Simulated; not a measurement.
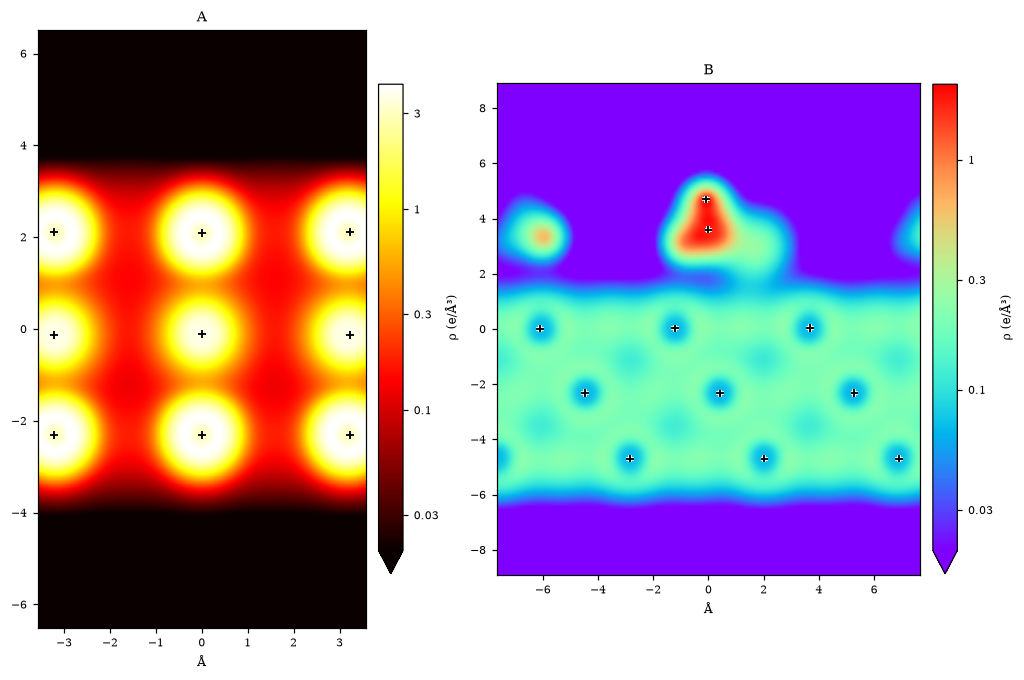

The valence pseudo-density of 2 systems, each on a plane through atoms (crosses mark nuclei in the plane).

The calculation used an electronic-structure code, DFT PBE+D3(BJ), scalar-relativistic, plane waves, PAW.

System 1: Al₂₇TeH₆C₂ (slab), the (110) plane of the calculation cell, a cut from vacuum to vacuum. Computed without spin polarisation.

```xyz
36
Lattice="8.4486 0.0000 0.0000 -4.2243 7.3167 0.0000 0.0000 0.0000 24.7661" Properties=species:S:1:pos:R:3 pbc="T T T"
Al    1.4081    0.8130    7.9999
Al    0.0000    3.2518    7.9999
Al   -1.4081    5.6908    7.9999
Al    4.2244    0.8130    7.9999
Al    2.8163    3.2518    7.9999
Al    1.4081    5.6908    7.9999
Al    7.0405    0.8130    7.9999
Al    5.6325    3.2518    7.9999
Al    4.2243    5.6908    7.9999
Al    2.8226    1.6252   10.3624
Al    1.4230    4.0792   10.3802
Al   -0.0005    6.5073   10.3775
Al    5.6325    1.6196   10.3757
Al    4.2135    4.0726   10.3725
Al    2.8123    6.4886   10.3785
Al    0.0109    1.6238   10.3683
Al   -1.3976    4.0721   10.3738
Al   -2.8102    6.5041   10.3584
Al    4.2372    2.4310   12.7330
Al    2.8318    4.8713   12.7511
Al    1.4256    7.3167   12.7265
Al   -1.3929    2.4364   12.7258
Al   -2.8060    4.8718   12.7062
Al   -4.2080    7.3152   12.7265
Al    1.4210    2.4335   12.7132
Al    0.0109    4.8726   12.7496
Al   -1.4113    7.3153   12.8627
C     2.4048    1.7178   16.2956
Te   -0.9903    7.1440   15.6279
C    -2.7356    6.0403   16.2906
H     2.3067    1.7083   17.3865
H     3.0968    2.5012   15.9692
H     1.4358    1.8492   15.8012
H    -2.8481    6.1570   17.3734
H    -2.5648    4.9922   16.0226
H    -3.6040    6.4263   15.7453
```

System 2: ZrN (slab), the (100) plane of the calculation cell, a cut from vacuum to vacuum. Not relaxed (largest force component 1.3 eV/Å).

```yaml
crystal:
  lattice:
    - [6.44759, 0.00000, 0.00000]
    - [0.00000, 6.44759, 0.00000]
    - [0.00000, 0.00000, 22.69274]
  atoms:
    - { symbol: Zr, position: [0.25000, 0.25000, 0.35254] }
    - { symbol: Zr, position: [0.25000, 0.75000, 0.35254] }
    - { symbol: Zr, position: [0.75000, 0.25000, 0.35254] }
    - { symbol: Zr, position: [0.75000, 0.75000, 0.35254] }
    - { symbol: N, position: [0.50000, 0.50000, 0.35254] }
    - { symbol: N, position: [0.50000, 0.00000, 0.35254] }
    - { symbol: N, position: [0.00000, 0.50000, 0.35254] }
    - { symbol: N, position: [0.00000, 0.00000, 0.35254] }
    - { symbol: Zr, position: [0.49909, 0.50087, 0.45148] }
    - { symbol: Zr, position: [0.49930, 0.99942, 0.45137] }
    - { symbol: Zr, position: [0.00054, 0.50065, 0.45137] }
    - { symbol: Zr, position: [0.00076, 0.99920, 0.45148] }
    - { symbol: N, position: [0.74990, 0.75004, 0.44947] }
    - { symbol: N, position: [0.74993, 0.25003, 0.44962] }
    - { symbol: N, position: [0.24995, 0.75002, 0.44840] }
    - { symbol: N, position: [0.24992, 0.25005, 0.44947] }
    - { symbol: Zr, position: [0.74977, 0.75008, 0.54610] }
    - { symbol: Zr, position: [0.74986, 0.25007, 0.54630] }
    - { symbol: Zr, position: [0.24985, 0.75004, 0.54697] }
    - { symbol: Zr, position: [0.24987, 0.25009, 0.54609] }
    - { symbol: N, position: [0.99913, 0.00080, 0.55546] }
    - { symbol: N, position: [0.99934, 0.49954, 0.55507] }
    - { symbol: N, position: [0.50035, 0.00057, 0.55509] }
    - { symbol: N, position: [0.50057, 0.49934, 0.55543] }
```

Match each panel to its system.

Panel A is system 2, ZrN: the plane holds Zr and N. Zr–N (2.18 Å): ρ at the midpoint is about 0.6 e/Å³. Panel B is system 1, Al₂₇TeH₆C₂: the plane holds Al, C and H. C–H (1.10 Å): the density is about 1.9 e/Å³ at the midpoint.

Wall-clock times: PBE+D3(BJ) single point (24 atoms), 16 s on 4 threads of Intel Xeon Platinum 8488C (Sapphire Rapids); PBE+D3(BJ) relaxation (36 atoms), 13 min on 4 threads of AMD EPYC 7R43 (Zen 3). Launch command: `dft run input.yaml --threads 4 --pin off --max-ram 10240MiB --backend cpu --events-out ev --progress --plain --runs-dir out`. This isn't a like-for-like benchmark. The hosts were shared, so the times are rough. The program was a development build.
